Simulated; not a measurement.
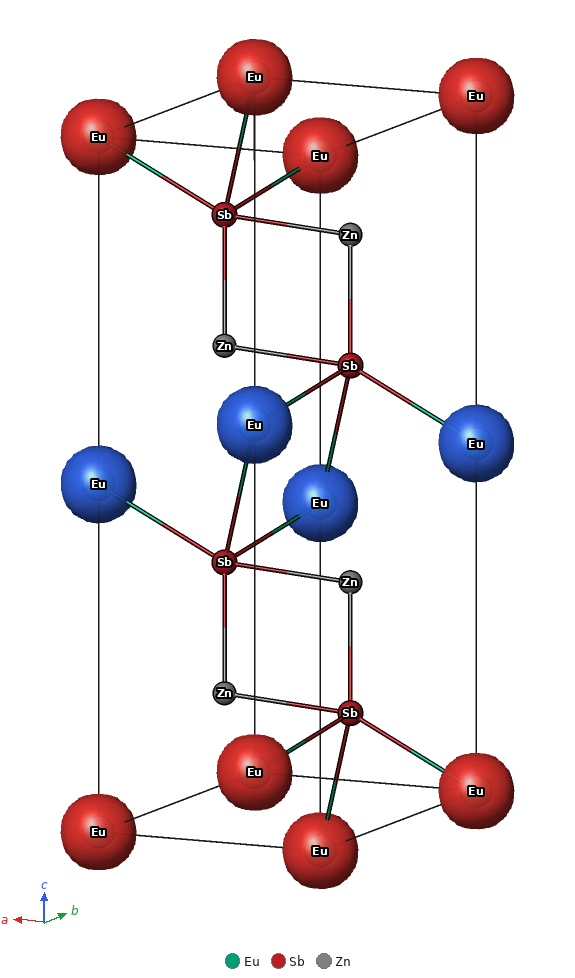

Figure. EuZn$_{2}$Sb$_{2}$. Isosurfaces of the spin density (up minus down) at +0.6 (red) and −0.6 e/Å³ (blue), seen at an oblique angle. Sticks mark near contacts.

Space group P-3m1; a cell that goes back to a database of computed crystals (as listed there, or changed since), not necessarily the ambient phase; started from the EuZn2Sb2 prototype, which need not be the ambient phase; no Hubbard U on the f states and no spin–orbit coupling; spin-polarised.

Level of theory: DFT PBE, scalar-relativistic, plane waves, PAW.

In a PAW calculation such maps are meaningful between the atoms, not at the nuclei.

Question: Describe the spin distribution.

Answer: The largest spin moments sit on Eu: +6.8 μB and −6.8 μB in one cell of 10 atoms: antiferromagnetic in this solution, which needn't be the ground state, with nearest magnetic neighbours parallel and the sign changing further off. The cell of the calculation (10 atoms) carries 0.0 μB of net spin moment.

The PBE single point behind this (10 atoms in its input) took 30 s of wall time on 4 threads of Arm Neoverse V2, with a peak memory of 1.3 GiB. Launch command: `dft run input.yaml --threads 4 --pin off --max-ram 7168MiB --backend cpu --events-out ev --progress --plain --runs-dir out`. The host was shared, and the program was a development build.
